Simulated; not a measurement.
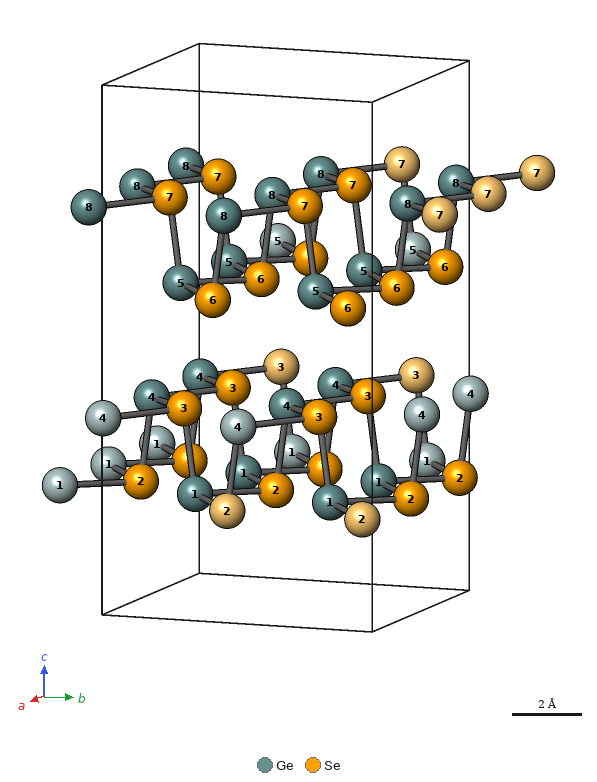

Figure 1. The structure as given in the input (ball-and-stick view of the 2 × 2 repeat of the cell, with the vacuum cut short, seen slightly off an axis; neighbours outside the cell are drawn fainter; atoms are numbered from 1 in the order of the input). Near neighbours in the crystal (not all of them lie inside the picture): Ge has 3 Se at 2.54 to 2.66 Å; Se has 3 Ge at 2.54 to 2.66 Å.

# GeSe: single-point calculation

GeSe (slab, 8 atoms in the cell), computed with DFT PBE+D3(BJ), scalar-relativistic, plane waves, PAW, PAW set soft_1, no spin polarisation.

The structure derives from an entry of the Crystallography Open Database. Figures and captions count atoms from 1; the log counts them from 0 in places.

### Input
```yaml
crystal:
  lattice:
    - [3.9628572741, 0.0, 0.0]
    - [0.0, 4.2334888656, 0.0]
    - [0.0, 0.0, 22.7020379072]
  atoms:
    - { symbol: Ge, position: [0.75, 0.5989649146, 0.2021365043] }
    - { symbol: Se, position: [0.25, 0.0174857244, 0.1982200901] }
    - { symbol: Se, position: [0.75, 0.5174857244, 0.3127921371] }
    - { symbol: Ge, position: [0.25, 0.0989649146, 0.308875723] }
    - { symbol: Ge, position: [1.5833333333, 1.432298248, 0.4713202215] }
    - { symbol: Se, position: [1.0833333333, 0.8508190577, 0.4674038074] }
    - { symbol: Se, position: [1.5833333333, 1.3508190577, 0.5819758544] }
    - { symbol: Ge, position: [1.0833333333, 0.932298248, 0.5780594402] }
basis:
  ecutwfc: 420
kpoints:
  mp_grid: { grid: [7, 6, 1] }
hamiltonian:
  xc: pbe
  pseudopotentials: { kind: paw, paw: { folder: soft_1 } }
  dispersion: d3bj
scf:
  occupations: { method: gaussian, width: 0.05 }
output:
  forces: true
  eigenvalues: true
efield:
  axis: 3
  dipole_correction: true
  ramp_width: 0.04
```

Machine: 2 threads of Intel Xeon @ 2.50GHz (Skylake/Cascade Lake), 64 GiB of memory available, shared host.

Command:
```bash
dft run input.yaml --threads 2 --pin off --max-ram 6144MiB --backend cpu --events-out ev --progress --plain --runs-dir out
```

### What the program printed
```
Engine: dft, x86_64-unknown-linux-gnu
Pseudopotentials: kind: paw
Pseudopotential: Ge, paw, valence charge 14, recommended cutoff 420 eV (normal), [file]
Pseudopotential: Se, paw, valence charge 16, recommended cutoff 420 eV (normal), [file]
Functional definition: PBE
  parameter kappa = 0.804
  parameter beta = 0.06672455060314922
  exchange = pbe_x(kappa = kappa, mu = beta*pi^2/3)
  correlation = pbe_c(beta = beta)
Crystal: 8 atoms, lattice volume = 380.866 Å³
Basis set: ecut = 420 eV, 7421 PW (Γ), exchange–correlation on 54×60×320 points (8 copies of the dense FFT grid, shifted against one another)
Bands: 72, of which v1, the nominal top of the filled ones, is band 60 counted from 1 (59 counted from 0)
Symmetry: 1 space group operations
Space group: P1 (ITA 1), of the structure as read, at distance tolerance 7.2e-5 Å
k-points: 22 of 42 (time reversal used)
Non-local potential: Ge, projectors of the file, l = 0: 2, l = 1: 2, l = 2: 3, l = 3: 1
Non-local potential: Se, projectors of the file, l = 0: 2, l = 1: 2, l = 2: 3, l = 3: 1
PAW form: soft (Blöchl's): semilocal exchange-correlation on the pseudo side does not see the compensation charge
PAW one-centre angular grid: Ge, 590 points (default); XC on 64 Gauss nodes
PAW one-centre angular grid: Se, 590 points (default); XC on 64 Gauss nodes
Initial density: superposition of atomic densities (neutral atoms: chi_scale 0, normalization atom)
Initial wavefunctions: pseudopotential atomic-orbital guess
Functional: x = pbe(κ = 0.804, μ = 0.2195149727645171), c = pbe(β = 0.06672455060314922)
iter 1 solved again at ethr=1.52e-3 eV; its pass at ethr=3.10e-3 eV (dr2=1.82e0 eV) is discarded
SCF iter   1: F=—  HF=-39060.660515 eV  |F-HF|=—  |Δ(HF+E_count)|=         —  Δρ=1.77e-2  dr2=1.83e0  ethr=1.52e-3  p=0.000 e·Å  D=1.52e-6 V/Å  ΔV_dip=-0.00 eV  dr2_dipole=2.71e-4  V_vac-E_F(+/−)=5.14/5.14 eV  ⟨swp⟩=1.1  Hψ=7854  notcnv=0
efield: sawtooth ramp at fractional position 0.8701 (placed from the atoms, in the widest stretch of the axis that holds none; the zero of the levels goes with the place), width 0.0400; the density the first Hamiltonian is built on has a dipole p = 0.000 e·Å; the dipole correction subtracts the counter field D = 1.52e-6 V/Å, which shifts the + side's vacuum level by -0.00 eV against the − side's; the planar-averaged density in the ramp window peaks in size at 5.0e-6 e/Å³
preconditioner: auto → Resta (q_TF=auto, 2.251 Å⁻¹)  ε∞=2.7  [insulator: Δε(μ)=1.378 eV  Ē_g=9.148 eV  σ=0.050 eV  W_gap=1.00  n_scr=84 (ndim 8)  ℏωp=12.0 eV  f_vac=0.463  D(μ)=0.00/eV (n_scr^D=0)  ε∞_Penn≈2.7  vacuum switching on, ρ_ref=6.1e-3 e/Å³]
SCF iter   2: F=—  HF=-39060.254494 eV  |F-HF|=—  |Δ(HF+E_count)|=   4.06e-1  Δρ=8.44e-3  dr2=2.48e-1  ethr=1.52e-3  p=-0.006 e·Å  D=-2.99e-3 V/Å  ΔV_dip=0.07 eV  dr2_dipole=1.34e-4  V_vac-E_F(+/−)=4.68/4.61 eV  ⟨swp⟩=3.0  Hψ=2407  notcnv=0  defer=6
SCF iter   3: F=—  HF=-39060.239391 eV  |F-HF|=—  |Δ(HF+E_count)|=   1.51e-2  Δρ=3.34e-3  dr2=7.17e-2  ethr=2.07e-4  p=0.001 e·Å  D=4.82e-4 V/Å  ΔV_dip=-0.01 eV  dr2_dipole=1.04e-3  V_vac-E_F(+/−)=4.41/4.42 eV  ⟨swp⟩=2.4  Hψ=3176  notcnv=0  defer=128
SCF iter   4: F=—  HF=-39060.245206 eV  |F-HF|=—  |Δ(HF+E_count)|=   5.81e-3  Δρ=1.58e-3  dr2=7.09e-2  ethr=5.98e-5  p=-0.015 e·Å  D=-7.03e-3 V/Å  ΔV_dip=0.16 eV  dr2_dipole=3.12e-3  V_vac-E_F(+/−)=4.18/4.02 eV  ⟨swp⟩=2.0  Hψ=1828  notcnv=0  defer=128
SCF iter   5: F=—  HF=-39060.239851 eV  |F-HF|=—  |Δ(HF+E_count)|=   5.35e-3  Δρ=5.82e-4  dr2=3.63e-3  ethr=5.90e-5  p=-0.002 e·Å  D=-7.21e-4 V/Å  ΔV_dip=0.02 eV  dr2_dipole=3.62e-4  V_vac-E_F(+/−)=4.15/4.13 eV  ⟨swp⟩=2.0  Hψ=1795  notcnv=0  defer=128
SCF iter   6: F=—  HF=-39060.240311 eV  |F-HF|=—  |Δ(HF+E_count)|=   4.60e-4  Δρ=2.34e-4  dr2=5.82e-4  ethr=3.03e-6  p=-0.007 e·Å  D=-3.55e-3 V/Å  ΔV_dip=0.08 eV  dr2_dipole=2.06e-4  V_vac-E_F(+/−)=4.13/4.05 eV  ⟨swp⟩=2.0  Hψ=1698  notcnv=0  defer=128
SCF iter   7: F=—  HF=-39060.240434 eV  |F-HF|=—  |Δ(HF+E_count)|=   1.22e-4  Δρ=1.51e-4  dr2=3.73e-4  ethr=4.85e-7  p=-0.003 e·Å  D=-1.21e-3 V/Å  ΔV_dip=0.03 eV  dr2_dipole=1.84e-4  V_vac-E_F(+/−)=4.09/4.06 eV  ⟨swp⟩=2.0  Hψ=1733  notcnv=0  defer=128
SCF iter   8: F=—  HF=-39060.240445 eV  |F-HF|=—  |Δ(HF+E_count)|=   1.13e-5  Δρ=5.93e-5  dr2=3.56e-5  ethr=3.11e-7  p=-0.004 e·Å  D=-2.06e-3 V/Å  ΔV_dip=0.05 eV  dr2_dipole=1.28e-5  V_vac-E_F(+/−)=4.09/4.04 eV  ⟨swp⟩=2.0  Hψ=1693  notcnv=0  defer=128
SCF iter   9: F=—  HF=-39060.240446 eV  |F-HF|=—  |Δ(HF+E_count)|=   1.32e-6  Δρ=1.83e-5  dr2=2.31e-6  ethr=2.97e-8  p=-0.005 e·Å  D=-2.30e-3 V/Å  ΔV_dip=0.05 eV  dr2_dipole=5.20e-7  V_vac-E_F(+/−)=4.09/4.04 eV  ⟨swp⟩=2.2  Hψ=2315  notcnv=0  defer=128
SCF iter  10: F=—  HF=-39060.240448 eV  |F-HF|=—  |Δ(HF+E_count)|=   1.81e-6  Δρ=5.54e-6  dr2=1.30e-7  ethr=1.92e-9  p=-0.005 e·Å  D=-2.35e-3 V/Å  ΔV_dip=0.05 eV  dr2_dipole=8.30e-9  V_vac-E_F(+/−)=4.09/4.04 eV  ⟨swp⟩=2.0  Hψ=2518  notcnv=0  defer=128
SCF iter  11: F=-39060.240448 eV  HF=-39060.240448 eV  |F-HF|=8.15e-9  |Δ(HF+E_count)|=   2.10e-7  Δρ=1.47e-6  dr2=1.33e-8  ethr=8.33e-11  p=-0.005 e·Å  D=-2.36e-3 V/Å  ΔV_dip=0.05 eV  dr2_dipole=5.84e-11  V_vac-E_F(+/−)=4.09/4.04 eV  ⟨swp⟩=10.8  Hψ=7154  notcnv=0
WARN: dispersion: an atom stands within reach of a switch of its C6 between two reference coordination numbers of its element: through that C6 alone, e_disp changes by 0.025 eV or more while the distances to its neighbours run over a stretch of 0.05 Å that contains this geometry (sites counted from 0 in the run's list of atoms or, in a supercell that it derives, in that cell's: here a list of 8) — site 3 (Ge): coordination number 3.223 (about 2.99 to 3.46 with every neighbour 0.05 Å farther or nearer), switch near 3.408 between the references 2.919 (weight 0.81) and 3.897 (weight 0.19), e_disp changing by some 0.03 eV; site 4 (Ge): coordination number 3.235 (about 3.00 to 3.47 with every neighbour 0.05 Å farther or nearer), switch near 3.408 between the references 2.919 (weight 0.79) and 3.897 (weight 0.21), e_disp changing by some 0.03 eV; some 0.06 eV in sum. This is how the published method behaves, and the energy and the forces stay consistent. Where you compare this geometry's total energy with another's, compare their components.e_disp too, and, where the geometries are yours to choose, keep both on one side of the switch, which a site's coordination number tells: a relaxation that ends in reach of it can search the other side under relax.adjacent_minimum: search, except where no move that the cell, the constraints and the symmetry allow carries the atom there
SCF 1 converged in 11 iterations: F = -39060.240448 eV  dr2 = 1.33e-8
  greatest PAW one-centre occupation: 1.000 electrons in one spin orbital (limit 2), on the Se atom at site 2 (counted from 0), in its partial waves of l = 2
```

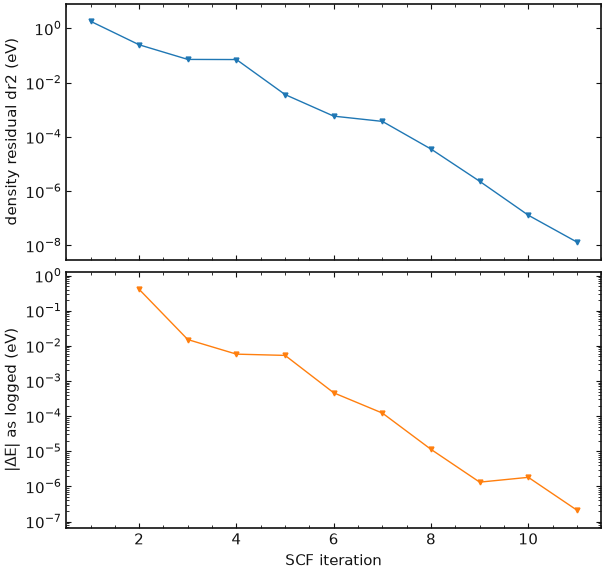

Figure 2. Convergence of the self-consistent field: density residual dr2 and size of the energy change against the SCF iteration. The residual falls at every step.

```
SCF converged after 11 iterations
Free energy (F): -39060.240448 eV
Harris-Foulkes:  -39060.240448 eV  (|F-HF|=8.15e-9)
Internal energy: -39060.240448 eV  (E = F + TS)
E sigma→0 (E₀):  -39060.240448 eV
Fermi energy:    2.186449 eV
Dipole field:    D = -0.002365 V/Å  (p = -0.004978 e·Å, saw-weighted, corrected)
Work function:   Φ+ = 4.0896 eV   Φ− = 4.0360 eV
Levels:          The Fermi level and band energies are counted from a zero that moves with the ramp; work functions are not
--- Per-component energies (eV) ---
  E_band       = -2904.770920
  E_kinetic    = 803.781326
  E_local      = -91296.658327  (includes V_loc(G=0)·N_el)
  E_nonlocal   = -567.885485
  E_hartree    = 45323.350713
  E_xc         = -627.270778
  E_vxc        = -620.467596  (∫ρ·V_xc dr)
  E_paw        = -16546.414969  (= ΣΔE_a)
  E_vpaw       = -1870.246916  (= ΣTr[D̂ρ^β])
  E_aug_tail   = -0.001494  (compensation charges beyond the density's cutoff)
  E_efield     = 0.000006  (sawtooth field / dipole correction)
  E_vefield    = 0.000012  (∫n·V_field dr)
  E_ewald      = 23853.099252
  E_disp       = -2.240692  (pairwise vdW)
  E_smearing   = -0.000000  (= −TS)
  E_closure    = 0.000000  (closes the sum)
  Σ components = -39060.240448   (vs F -39060.240448, Δ=0.00e0)
--- Forces (eV/Å), atoms counted from 1 ---
  atom   1  Ge     0.00235861     0.03083456    -0.02966359
  atom   2  Se    -0.00858475    -0.03171632    -0.05982494
  atom   3  Se    -0.00757315     0.01235762     0.11568099
  atom   4  Ge    -0.00274629    -0.03606098     0.19650608
  atom   5  Ge     0.01622118     0.01961349    -0.18639176
  atom   6  Se    -0.00348974     0.00369540    -0.10918904
  atom   7  Se     0.00471079    -0.01558334     0.05602426
  atom   8  Ge    -0.00089632     0.01685538     0.01686046
  max |Σ_I F_I| component: 4.20e-6 eV/Å
--- Band table (eV; the first three rows and the last of 22) ---
  k-point 0: bands = ["-45.9002", "-45.9000", "-45.8809", "-45.8761", "-45.8698", "-45.8611", "-45.8604", "-45.8470", "-45.8465", "-45.8374", "-45.8340", "-45.8273", "-45.8263", "-45.8237", "-45.8173", "-45.8068", "-45.8060", "-45.7829", "-45.7801", "-45.7722", "-22.8938", "-22.8930", "-22.8831", "-22.8828", "-22.8742", "-22.8614", "-22.8608", "-22.8550", "-22.8510", "-22.8441", "-22.8413", "-22.8407", "-22.8323", "-22.8320", "-22.8209", "-22.8090", "-22.8083", "-22.8016", "-22.7997", "-22.7924", "-12.4825", "-12.3941", "-11.1275", "-11.0058", "-5.6717", "-5.5640", "-4.2804", "-4.2032", "-2.5418", "-1.9534", "-1.7820", "-1.6808", "-1.5975", "-1.5310", "-0.2386", "-0.2118", "-0.1383", "-0.1245", "0.8881", "0.9911", "3.0704", "4.0475", "4.5020", "4.5742", "5.2006", "5.2685", "5.8337", "5.8829", "5.9172", "6.4012", "6.7660", "7.0793"]
  k-point 1: bands = ["-45.9002", "-45.9000", "-45.8809", "-45.8761", "-45.8698", "-45.8611", "-45.8604", "-45.8470", "-45.8464", "-45.8374", "-45.8340", "-45.8273", "-45.8263", "-45.8237", "-45.8173", "-45.8068", "-45.8060", "-45.7829", "-45.7801", "-45.7722", "-22.8935", "-22.8934", "-22.8836", "-22.8827", "-22.8731", "-22.8612", "-22.8607", "-22.8549", "-22.8512", "-22.8444", "-22.8412", "-22.8409", "-22.8328", "-22.8320", "-22.8198", "-22.8090", "-22.8081", "-22.8015", "-22.7999", "-22.7928", "-12.3439", "-12.2575", "-11.1129", "-11.0040", "-6.0693", "-5.9539", "-4.8145", "-4.6676", "-2.5232", "-1.8418", "-1.4163", "-1.3510", "-1.3290", "-1.2519", "-0.1186", "-0.0417", "0.3785", "0.4879", "0.6519", "0.8896", "3.0688", "4.1448", "4.4687", "4.5534", "4.7611", "4.8317", "5.0245", "5.0813", "6.1267", "6.2356", "6.3053", "6.3275"]
  k-point 2: bands = ["-45.9002", "-45.9000", "-45.8809", "-45.8761", "-45.8698", "-45.8611", "-45.8604", "-45.8471", "-45.8464", "-45.8374", "-45.8340", "-45.8273", "-45.8263", "-45.8237", "-45.8173", "-45.8068", "-45.8060", "-45.7828", "-45.7801", "-45.7722", "-22.8940", "-22.8928", "-22.8846", "-22.8827", "-22.8710", "-22.8608", "-22.8605", "-22.8547", "-22.8514", "-22.8451", "-22.8417", "-22.8402", "-22.8338", "-22.8320", "-22.8174", "-22.8090", "-22.8076", "-22.8012", "-22.8002", "-22.7936", "-11.9677", "-11.8877", "-11.1749", "-11.0967", "-6.5986", "-6.4558", "-5.8059", "-5.6262", "-2.1219", "-1.4315", "-0.9131", "-0.8507", "-0.7669", "-0.5057", "-0.0020", "0.0621", "0.3485", "0.5906", "1.5188", "1.5799", "3.0965", "3.1531", "3.3842", "3.9608", "4.0165", "4.4052", "4.4499", "4.5883", "4.8488", "4.9372", "5.2802", "6.2631"]
  k-point 21: bands = ["-45.9003", "-45.8998", "-45.8809", "-45.8762", "-45.8697", "-45.8612", "-45.8601", "-45.8471", "-45.8462", "-45.8374", "-45.8341", "-45.8273", "-45.8262", "-45.8237", "-45.8172", "-45.8068", "-45.8057", "-45.7828", "-45.7801", "-45.7721", "-22.8973", "-22.8900", "-22.8861", "-22.8783", "-22.8711", "-22.8637", "-22.8603", "-22.8544", "-22.8514", "-22.8450", "-22.8434", "-22.8384", "-22.8343", "-22.8276", "-22.8174", "-22.8113", "-22.8081", "-22.8026", "-22.7985", "-22.7919", "-11.4312", "-11.3581", "-11.0626", "-11.0010", "-6.6277", "-6.4739", "-6.2501", "-6.1049", "-2.1378", "-2.0812", "-1.7458", "-1.3762", "-1.1557", "-1.0651", "-0.8166", "-0.5961", "0.0955", "0.3509", "0.7203", "0.8827", "3.1827", "3.4097", "3.9321", "4.0171", "4.1781", "4.6952", "4.9143", "5.0518", "5.1003", "5.6292", "5.8004", "5.9277"]
```

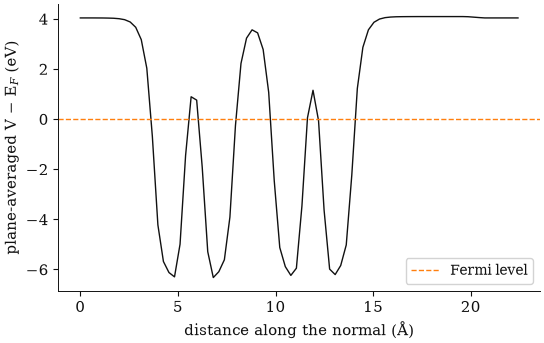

Figure 3. Plane average of the electrostatic potential energy of an electron across the cell, from the Fermi level. The vacuum level lies 4.09 eV above the Fermi level on the upper side and 4.04 eV on the lower.

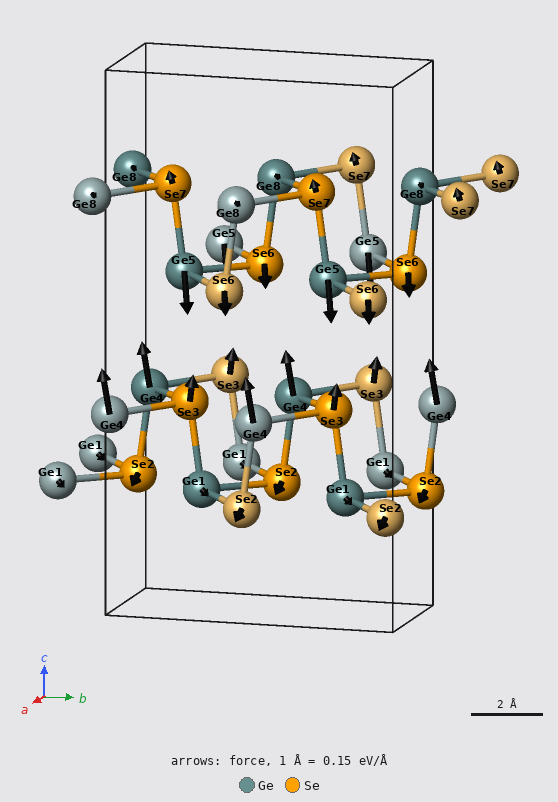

Figure 4. Forces on the atoms as black arrows (ball-and-stick view of the 1 × 2 repeat of the cell, with the vacuum cut short, seen slightly off an axis; neighbours outside the cell are drawn fainter; atoms are numbered from 1 in the order of the input). The largest act on Ge4 (0.20 eV/Å); Ge5 (0.19 eV/Å); Se3 (0.12 eV/Å); Se6 (0.11 eV/Å), among others. The geometry is not a stationary point of this energy.

### Key numbers

```tsv
quantity	value
outcome	converged
electrons treated	120
free energy	−39060.2404 eV
work function, top face	4.09 eV
work function, bottom face	4.04 eV
Fermi energy	2.186 eV
gap on the k-point mesh	1.21 eV
work function (upper face)	4.09 eV
largest force (length of the vector)	0.200 eV/Å
wall time	32 s (CPU time 64 s)
peak memory	0.91 GiB
```
